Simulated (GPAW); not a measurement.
# Cr (Im-3m) in GPAW: further runs

One crystal, Cr, is run at these levels: BP86+D3, M06-L, LDA, PBEint, PBE; tasks: equation of state, band structure.

Program: GPAW 26.7.0. These are calculated values, not measurements. Logs are shortened: lines on timing, memory, paths and dates and some standing lists are left out, and cuts for length are marked. The log counts tension as positive stress, the text compression.

## Step 1: The crystal as given

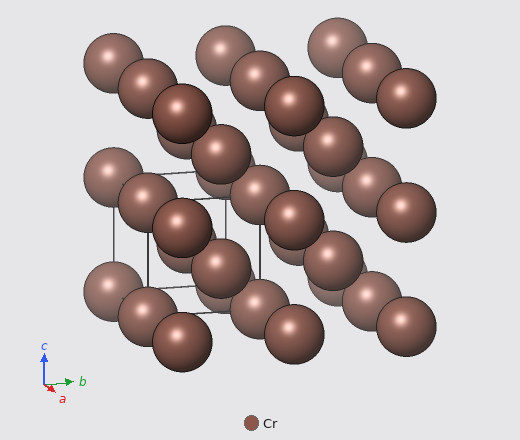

The structure, seen slightly off an axis (chromium brown).

## Step 2: Equation of state, BP86+D3, collinear spin, ferromagnetic start

File run.py:

```python
from ase import Atoms
from ase.calculators.mixing import SumCalculator
from ase.eos import EquationOfState
from ase.io import Trajectory
from ase.units import GPa
from dftd3.ase import DFTD3
from gpaw import GPAW, PW, setup_paths

setup_paths.insert(0, '.')

atoms = Atoms(['Cr'],
              cell=[[-1.4844496776, 1.4844496776, 1.4844496776],
                    [1.4844496776, -1.4844496776, 1.4844496776],
                    [1.4844496776, 1.4844496776, -1.4844496776]],
              scaled_positions=[[0.0, 0.0, 0.0]],
              pbc=True)
atoms.set_initial_magnetic_moments([3.0])

traj = Trajectory('eos.traj', 'w')
volumes, energies = [], []
for x in [0.94, 0.96, 0.98, 1.0, 1.02, 1.04, 1.06]:
    a = atoms.copy()
    a.set_cell(atoms.cell * x**(1 / 3), scale_atoms=True)
    calc = GPAW(mode=PW(600),
                xc='GGA_X_B88+GGA_C_P86',
                kpts={'size': (10, 10, 10), 'gamma': True},
                occupations={'name': 'fermi-dirac', 'width': 0.05},
                nbands=11,
                convergence={'density': 1e-05, 'energy': 1e-05},
                maxiter=150,
                txt=f'eos-{x:.2f}.txt')
    a.calc = SumCalculator([calc, DFTD3(method='bp', damping='d3zero')])
    energies.append(a.get_potential_energy())
    volumes.append(a.get_volume())
    p = -a.get_stress()[:3].mean() / GPa
    calc.write(f'eos-{x:.2f}.gpw')
    traj.write(a)
    print(f'{x:.2f} {volumes[-1]:10.4f} A^3 {energies[-1]:14.6f} eV {p:9.3f} GPa', flush=True)

v0, e0, B = EquationOfState(volumes, energies, eos='birchmurnaghan').fit()
print(f'V0 = {v0:.4f} A^3, E0 = {e0:.6f} eV, B0 = {B / GPa:.2f} GPa')
```

Potentials or basis: PAW data sets generated in the run's folder for this functional, pw.

Run with:

```console
$ gpaw-setup -f GGA_X_B88+GGA_C_P86 Cr
$ OMP_NUM_THREADS=1 python run.py
```

The program printed:

```text
__  _  _
 | _ |_)|_||  |
 |__||  | ||/\| - 26.7.0

Input parameters:
  mode=PW(ecut=600.0),
  convergence={'density': 1e-05, 'energy': 1e-05},
  kpts=MonkhorstPack(size=(10, 10, 10), gamma=True),
  maxiter=150,
  nbands=11,
  occupations=Occupations(name='fermi-dirac', width=0.05),
  xc=XC(name='GGA_X_B88+GGA_C_P86')

Diagonalizing LCAO Hamiltonian
Converting LCAO to pw mode

       Cr

Atoms  # Å, Bohr magnetons
|   | symbol |        x |        y |        z |    initial magnetic moments |
|---|--------|----------|----------|----------|-----------------------------|
| 0 |     Cr | 0.000000 | 0.000000 | 0.000000 | ( 0.0000,  0.0000,  3.0000) |

Unit cell  # Å
| periodic |         x |         y |         z |  lengths |     angles |
|----------|-----------|-----------|-----------|----------|------------|
|      yes | -1.454146 |  1.454146 |  1.454146 | 2.518655 | 109.471221 |
|      yes |  1.454146 | -1.454146 |  1.454146 | 2.518655 | 109.471221 |
|      yes |  1.454146 |  1.454146 | -1.454146 | 2.518655 | 109.471221 |

Number of symmetries: 48
Symmetry operations  # r_c * U_cc + t_c -> r_c
|    | kind |            matrix            |
|----|------|------------------------------|
|  0 |  σ   |  1, 1, 1,  0, 0,-1,  0,-1, 0 |
|  1 |  C4  |  1, 1, 1,  0, 0,-1, -1, 0, 0 |
|  2 |  C2  |  1, 1, 1,  0,-1, 0,  0, 0,-1 |
|  3 |  S6  |  1, 1, 1,  0,-1, 0, -1, 0, 0 |
|  4 |  S6  |  1, 1, 1, -1, 0, 0,  0, 0,-1 |
|  5 |  C4  |  1, 1, 1, -1, 0, 0,  0,-1, 0 |
|  6 |  E   |  1, 0, 0,  0, 1, 0,  0, 0, 1 |
|  7 |  σ   |  1, 0, 0,  0, 1, 0, -1,-1,-1 |
|  8 |  σ   |  1, 0, 0,  0, 0, 1,  0, 1, 0 |
|  9 |  C3  |  1, 0, 0,  0, 0, 1, -1,-1,-1 |
| 10 |  C3  |  1, 0, 0, -1,-1,-1,  0, 1, 0 |
| 11 |  σ   |  1, 0, 0, -1,-1,-1,  0, 0, 1 |
| 12 |  σ   |  0, 1, 0,  1, 0, 0,  0, 0, 1 |
| 13 |  C2  |  0, 1, 0,  1, 0, 0, -1,-1,-1 |
| 14 |  C3  |  0, 1, 0,  0, 0, 1,  1, 0, 0 |
| 15 |  S4  |  0, 1, 0,  0, 0, 1, -1,-1,-1 |
| 16 |  S4  |  0, 1, 0, -1,-1,-1,  1, 0, 0 |
| 17 |  C3  |  0, 1, 0, -1,-1,-1,  0, 0, 1 |
| 18 |  C3  |  0, 0, 1,  1, 0, 0,  0, 1, 0 |
| 19 |  S4  |  0, 0, 1,  1, 0, 0, -1,-1,-1 |
| 20 |  σ   |  0, 0, 1,  0, 1, 0,  1, 0, 0 |
| 21 |  C3  |  0, 0, 1,  0, 1, 0, -1,-1,-1 |
| 22 |  C2  |  0, 0, 1, -1,-1,-1,  1, 0, 0 |
| 23 |  S4  |  0, 0, 1, -1,-1,-1,  0, 1, 0 |
| 24 |  C4  |  0, 0,-1,  1, 1, 1,  0,-1, 0 |
| 25 |  σ   |  0, 0,-1,  1, 1, 1, -1, 0, 0 |
| 26 |  S6  |  0, 0,-1,  0,-1, 0,  1, 1, 1 |
| 27 |  C2  |  0, 0,-1,  0,-1, 0, -1, 0, 0 |
| 28 |  C4  |  0, 0,-1, -1, 0, 0,  1, 1, 1 |
| 29 |  S6  |  0, 0,-1, -1, 0, 0,  0,-1, 0 |
| 30 |  S6  |  0,-1, 0,  1, 1, 1,  0, 0,-1 |
| 31 |  C4  |  0,-1, 0,  1, 1, 1, -1, 0, 0 |
| 32 |  C4  |  0,-1, 0,  0, 0,-1,  1, 1, 1 |
| 33 |  S6  |  0,-1, 0,  0, 0,-1, -1, 0, 0 |
| 34 |  σ   |  0,-1, 0, -1, 0, 0,  1, 1, 1 |
| 35 |  C2  |  0,-1, 0, -1, 0, 0,  0, 0,-1 |
| 36 |  C2  | -1, 0, 0,  1, 1, 1,  0, 0,-1 |
| 37 |  S6  | -1, 0, 0,  1, 1, 1,  0,-1, 0 |
| 38 |  S6  | -1, 0, 0,  0, 0,-1,  1, 1, 1 |
| 39 |  C2  | -1, 0, 0,  0, 0,-1,  0,-1, 0 |
| 40 |  C2  | -1, 0, 0,  0,-1, 0,  1, 1, 1 |
| 41 |  i   | -1, 0, 0,  0,-1, 0,  0, 0,-1 |
| 42 |  S4  | -1,-1,-1,  1, 0, 0,  0, 1, 0 |
| 43 |  C3  | -1,-1,-1,  1, 0, 0,  0, 0, 1 |
| 44 |  C3  | -1,-1,-1,  0, 1, 0,  1, 0, 0 |
| 45 |  σ   | -1,-1,-1,  0, 1, 0,  0, 0, 1 |
| 46 |  S4  | -1,-1,-1,  0, 0, 1,  1, 0, 0 |
| 47 |  C2  | -1,-1,-1,  0, 0, 1,  0, 1, 0 |

BZ-sampling:
  Number of BZ points: 1000
  Number of IBZ points: 47

  Monkhorst-Pack size: [10, 10, 10]
  Monkhorst-Pack shift: [0.05, 0.05, 0.05]

K-points  # in reciprocal-cell coordinates
|     |                                coordinates |     weight |
|-----|--------------------------------------------|------------|
|   0 | (  0.00000000,   0.00000000,   0.00000000) | 0.00100000 |
|   1 | (  0.10000000,   0.00000000,   0.00000000) | 0.01200000 |
|   2 | (  0.10000000,   0.10000000,  -0.10000000) | 0.00600000 |
|   3 | (  0.20000000,   0.00000000,  -0.10000000) | 0.02400000 |
|   4 | (  0.20000000,   0.00000000,   0.00000000) | 0.01200000 |
|   5 | (  0.20000000,   0.10000000,  -0.10000000) | 0.02400000 |
|   6 | (  0.20000000,   0.20000000,  -0.20000000) | 0.00600000 |
|   7 | (  0.30000000,  -0.10000000,  -0.10000000) | 0.00800000 |
|   8 | (  0.30000000,   0.00000000,  -0.10000000) | 0.04800000 |
|   9 | (  0.30000000,   0.00000000,   0.00000000) | 0.01200000 |
| ... |                                            |            |
|  46 | (  0.50000000,   0.50000000,   0.50000000) | 0.00100000 |

Plane wave coefficients: 420
Cutoff: 600.0 eV

Spin-components: 2 (collinear spins)
Bands:           11
Projectors:      6
Spin-degeneracy: 1
Datatype:        complex128

Parallelization:
  kpt:    1
  domain: 1
  band:   1

Density:
  Valence electrons: 6.0
  Components: 2
  Grid points: [15 15 15]
  Charge: 0.0  # |e|

Potential:
  Grid points: [15 15 15]

species:
  Cr:
    name:    Chromium
    Z:       24.0
    valence: 6
    core:    18
    charge:  0.0  # [|e|]
    compensation charges:
      type: gauss
      rc: 0.35  # [Å]
      lmax: 2
    cutoffs:
      filter: 2.14  # [Å]
      core: 3.04  # [Å]
    projectors
    | kind |    occ | energy [eV] | rcut [Å] |
    |------|--------|-------------|----------|
    |   4s |  1.000 |      -4.186 |    1.164 |
    |   4p |  0.000 |      -1.086 |    1.217 |
    |   3d |  5.000 |      -3.068 |    1.111 |
    |    s |        |      23.026 |    1.164 |
    |    p |        |      26.125 |    1.217 |
    |    d |        |      24.143 |    1.111 |

    Using partial waves for Cr as LCAO basis

Reference energy: -28592.931268  # eV

eigensolver:
  PPCG
  Converge bands: occupied
  niter=2

density mixing:
  MSR1-Mixer
  Pratt-step length: 0.05
  Maximum mixing coefficient: 0.75
  Old densities: 10
  SVD Regularization: 0.005
  Good broyden scale: 1.0
  Trust region scale: 1.0
  Backstep threshold: 4.0
  History deletion threshold: 6.0
  Fourier metric: weight=20.0, sigma=0.015

occupation numbers:
  Fermi-Dirac:
    width: 0.0500  # eV

poisson solver:
  ecut: 4800.0  # eV

xc functional:
  name: GGA_X_B88+GGA_C_P86 with 2 nearest neighbor stencil

convergence criteria:
- Maximum integral of absolute [dens]ity change: 1e-05 electrons / valence electron
- Maximum [total energy] change in last 3 cyles: 1e-05 eV / valence electron
- Maximum integral of absolute [eigenst]ate change: 4e-08 eV^2 / valence electron
maximum number of iterations: 150

SCF iterations
|iter     | |      energy | eigst |  dens |  magmom |
|---------|-|-------------|-------|-------|---------|
|iter:   1| |   -8.151312 | -0.14 |       |  +2.9980|
|iter:   2| |   -8.200533 | -1.94 | -0.43 |  +2.9066|
|iter:   3| |   -8.981359 | -1.73 | -0.45 |  +1.1155|
|iter:   4| |   -9.098334 | -2.17 | -0.82 |  -0.3617|
|iter:   5| |   -9.126259 | -2.93 | -1.25 |  +0.0142|
|iter:   6| |   -9.126229 | -3.11 | -1.81 |  -0.0888|
|iter:   7| |   -9.127150 | -3.81 | -1.74 |  -0.0034|
|iter:   8| |   -9.127286 | -4.76 | -2.46 |  +0.0011|
|iter:   9| |   -9.127317 | -5.07 | -2.89 |  -0.0010|
|iter:  10| |   -9.127317c| -7.11 | -3.88 |  -0.0000|
|iter:  11| |   -9.127317c| -7.98c| -4.59 |  +0.0001|
|iter:  12| |   -9.127317c| -8.13c| -4.84 |  +0.0000|
|iter:  13| |   -9.127317c| -8.74c| -5.45c|  +0.0000|

Converged in 13 steps
Energy contributions relative to reference atoms: (reference = -28592.931268)

Energy contributions:
  Kinetic:         -18.767472
  Coulomb:          12.021662
  Zero:              0.179372
  External:          0.000000
  Xc:               -2.556418
  Entropy:          -0.008923
  Spinorbit:         0.000000
  ----------------------------
  Free energy:      -9.131779
  Extrapolated:     -9.127317

dipole moment: (-3.596529, -3.596529, -3.596529)  # |e|*Ang

Total magnetic moment: (0.000000, 0.000000, 0.000004)

Local magnetic moments
|        x |        y |        z |
|----------|----------|----------|
| 0.000000 | 0.000000 | 0.000001 |  # Cr   0

Fermi level: 10.328
Eigenvalues  # (at kpt = [0.000, 0.000, 0.000])
| band index |      eig [eV] | occ [0-1] |      eig [eV] | occ [0-1] |
|------------|---------------|-----------|---------------|-----------|
|          0 |         2.800 |     1.000 |         2.800 |     1.000 |
|          1 |         9.436 |     1.000 |         9.436 |     1.000 |
|          2 |         9.436 |     1.000 |         9.436 |     1.000 |
|          3 |         9.436 |     1.000 |         9.436 |     1.000 |
|          4 |        11.309 |     0.000 |        11.309 |     0.000 |
|          5 |        11.309 |     0.000 |        11.309 |     0.000 |
|          6 |        21.065 |     0.000 |        21.065 |     0.000 |
|          7 |        21.065 |     0.000 |        21.065 |     0.000 |
|          8 |        21.065 |     0.000 |        21.065 |     0.000 |
|          9 |        29.011 |     0.000 |        29.011 |     0.000 |
|         10 |        33.060 |     0.000 |        33.060 |     0.000 |

No gap
No difference between direct/indirect transitions

Stress tensor  # eV/Ang^3
|         x |         y |        z |
|-----------|-----------|----------|
|  0.095184 | -0.000000 | 0.000000 |
| -0.000000 |  0.095184 | 0.000000 |
|  0.000000 |  0.000000 | 0.095184 |

# Writing to eos-0.94.gpw (mode='')
```

Wall time 1.7 min (1 thread of Arm Neoverse V1, shared host); peak memory 0.18 GiB.

Results:

```
Equilibrium volume : outside the volumes run
```

Energy against volume, from the lowest point:
| volume (Å³/atom) | energy (meV/atom) |
| --- | --- |
| 12.299 | 0.00 |
| 12.561 | 49.31 |
| 12.823 | 103.49 |
| 13.084 | 161.78 |
| 13.346 | 223.67 |
| 13.608 | 288.67 |
| 13.870 | 356.16 |

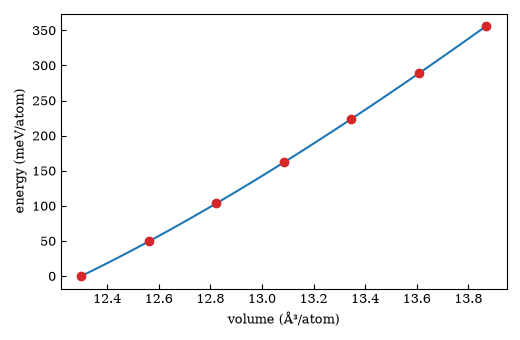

The points and the Birch-Murnaghan fit.

## Step 3: Band structure, M06-L, collinear spin, ferromagnetic start

File run.py:

```python
from ase import Atoms
from ase.dft.bandgap import bandgap
from ase.io import write
from ase.units import GPa
from gpaw import GPAW, PW

atoms = Atoms(['Cr'],
              cell=[[-1.4844496776, 1.4844496776, 1.4844496776],
                    [1.4844496776, -1.4844496776, 1.4844496776],
                    [1.4844496776, 1.4844496776, -1.4844496776]],
              scaled_positions=[[0.0, 0.0, 0.0]],
              pbc=True)
atoms.set_initial_magnetic_moments([3.0])

calc = GPAW(mode=PW(600),
            xc='M06-L',
            kpts={'size': (10, 10, 10), 'gamma': True},
            occupations={'name': 'fermi-dirac', 'width': 0.05},
            nbands=11,
            convergence={'density': 1e-05, 'energy': 1e-05},
            maxiter=150,
            txt='gpaw.txt')
atoms.calc = calc
energy = atoms.get_potential_energy()
forces = atoms.get_forces()
stress = atoms.get_stress()
calc.write('gs.gpw')
write('result.traj', atoms)
print(f'Energy: {energy:.6f} eV')
print('Forces (eV/A):')
print(forces.round(4))
print('Stress (GPa):', (stress / GPa).round(3))
print('Moments:', calc.get_magnetic_moments().round(3))
print('Fermi level:', round(calc.get_fermi_level(), 4), 'eV')
print(f'Gap: {bandgap(calc)[0]:.4f} eV, direct: {bandgap(calc, direct=True)[0]:.4f} eV')

path = atoms.cell.bandpath('GHNGPH,PN', npoints=80, eps=1e-4)
bs_calc = calc.fixed_density(kpts=path, symmetry='off', nbands=18,
                             convergence={'bands': 'CBM+6.0', 'eigenstates': 1e-6}, txt='bands.txt')
bs = bs_calc.band_structure()
bs.write('bs.json')
print(f'Gap on the path: {bandgap(bs_calc)[0]:.4f} eV')
```

Potentials or basis: GPAW PAW data sets (gpaw-data 1.2.1), pw.

Run with:

```console
$ OMP_NUM_THREADS=1 python run.py
```

Run time: 99 s. Hardware: 1 thread of Arm Neoverse V1, shared host; peak memory 0.24 GiB.

Results (log left out):

- Free energy: -13.8706 eV
- Pressure: -39.4 GPa
- Band gap along the path: none (metal or under the smearing width)
- Net moment: 0.00 μB per cell

Levels at the corners of the path, in eV from the Fermi level:
Spin up:
| point | band 1 | band 2 | band 3 | band 4 | band 5 | band 6 |
| --- | --- | --- | --- | --- | --- | --- |
| Γ | -7.45 | -0.81 | -0.81 | -0.81 | 1.08 | 1.08 |
| H | -3.53 | -3.53 | 1.96 | 1.96 | 1.96 | 8.70 |
| N | -3.84 | -2.10 | 0.74 | 1.01 | 1.35 | 2.29 |
| Γ | -7.45 | -0.81 | -0.81 | -0.81 | 1.08 | 1.08 |
| P | -2.10 | -2.10 | -2.10 | 1.40 | 1.40 | 8.65 |
| H | -3.53 | -3.53 | 1.96 | 1.96 | 1.96 | 8.70 |
| P | -2.10 | -2.10 | -2.10 | 1.40 | 1.40 | 8.65 |
| N | -3.84 | -2.10 | 0.74 | 1.01 | 1.35 | 2.29 |
Spin down:
| point | band 1 | band 2 | band 3 | band 4 | band 5 | band 6 |
| --- | --- | --- | --- | --- | --- | --- |
| Γ | -7.45 | -0.81 | -0.81 | -0.81 | 1.08 | 1.08 |
| H | -3.53 | -3.53 | 1.96 | 1.96 | 1.96 | 8.70 |
| N | -3.84 | -2.10 | 0.74 | 1.01 | 1.35 | 2.29 |
| Γ | -7.45 | -0.81 | -0.81 | -0.81 | 1.08 | 1.08 |
| P | -2.10 | -2.10 | -2.10 | 1.40 | 1.40 | 8.65 |
| H | -3.53 | -3.53 | 1.96 | 1.96 | 1.96 | 8.70 |
| P | -2.10 | -2.10 | -2.10 | 1.40 | 1.40 | 8.65 |
| N | -3.84 | -2.10 | 0.74 | 1.01 | 1.35 | 2.29 |

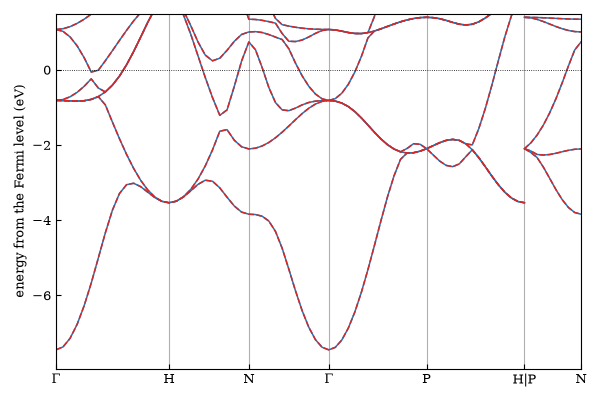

Bands along the path; spin up solid blue, spin down dashed red.

Caveat: the starting moments collapsed, and a magnetic state may lie lower; a pressure of tens of GPa on the cell as given is suspect, and the run, the potentials or the cell itself is likely at fault; the PAW data sets were made with another functional, which shifts forces and pressure a little.

## Step 4: Equation of state, LDA, collinear spin, ferromagnetic start

File run.py:

```python
from ase import Atoms
from ase.eos import EquationOfState
from ase.io import Trajectory
from ase.units import GPa
from gpaw import GPAW, PW

atoms = Atoms(['Cr'],
              cell=[[-1.4844496776, 1.4844496776, 1.4844496776],
                    [1.4844496776, -1.4844496776, 1.4844496776],
                    [1.4844496776, 1.4844496776, -1.4844496776]],
              scaled_positions=[[0.0, 0.0, 0.0]],
              pbc=True)
atoms.set_initial_magnetic_moments([3.0])

traj = Trajectory('eos.traj', 'w')
volumes, energies = [], []
for x in [0.94, 0.96, 0.98, 1.0, 1.02, 1.04, 1.06]:
    a = atoms.copy()
    a.set_cell(atoms.cell * x**(1 / 3), scale_atoms=True)
    calc = GPAW(mode=PW(600),
                xc='LDA',
                kpts={'size': (10, 10, 10), 'gamma': True},
                occupations={'name': 'fermi-dirac', 'width': 0.05},
                nbands=11,
                convergence={'density': 1e-05, 'energy': 1e-05},
                maxiter=150,
                txt=f'eos-{x:.2f}.txt')
    a.calc = calc
    energies.append(a.get_potential_energy(force_consistent=True))
    volumes.append(a.get_volume())
    p = -a.get_stress()[:3].mean() / GPa
    calc.write(f'eos-{x:.2f}.gpw')
    traj.write(a)
    print(f'{x:.2f} {volumes[-1]:10.4f} A^3 {energies[-1]:14.6f} eV {p:9.3f} GPa', flush=True)

v0, e0, B = EquationOfState(volumes, energies, eos='birchmurnaghan').fit()
print(f'V0 = {v0:.4f} A^3, E0 = {e0:.6f} eV, B0 = {B / GPa:.2f} GPa')
```

Potentials or basis: the program's PAW data sets (release 1.2.1) made for this functional, pw.

Run with:

```console
$ OMP_NUM_THREADS=1 python run.py
```

Wall time 85 s (1 thread of Arm Neoverse V1, shared host); peak memory 0.18 GiB.

Results (log left out):

| Item | Value |
| --- | --- |
| Equilibrium volume | outside the volumes run |

Energy against volume, from the lowest point:
| volume (Å³/atom) | energy (meV/atom) |
| --- | --- |
| 12.299 | 0.00 |
| 12.561 | 51.33 |
| 12.823 | 107.64 |
| 13.084 | 168.22 |
| 13.346 | 232.60 |
| 13.608 | 300.28 |
| 13.870 | 370.68 |

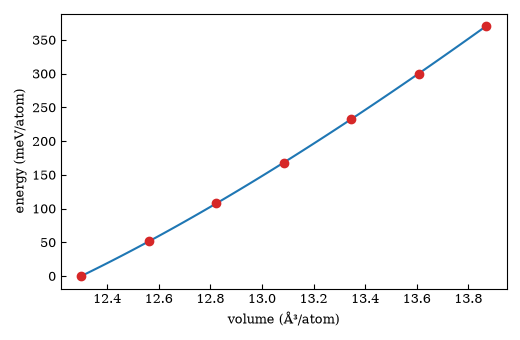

The points and the Birch-Murnaghan fit.

(Part 1 of 2 ends here.)
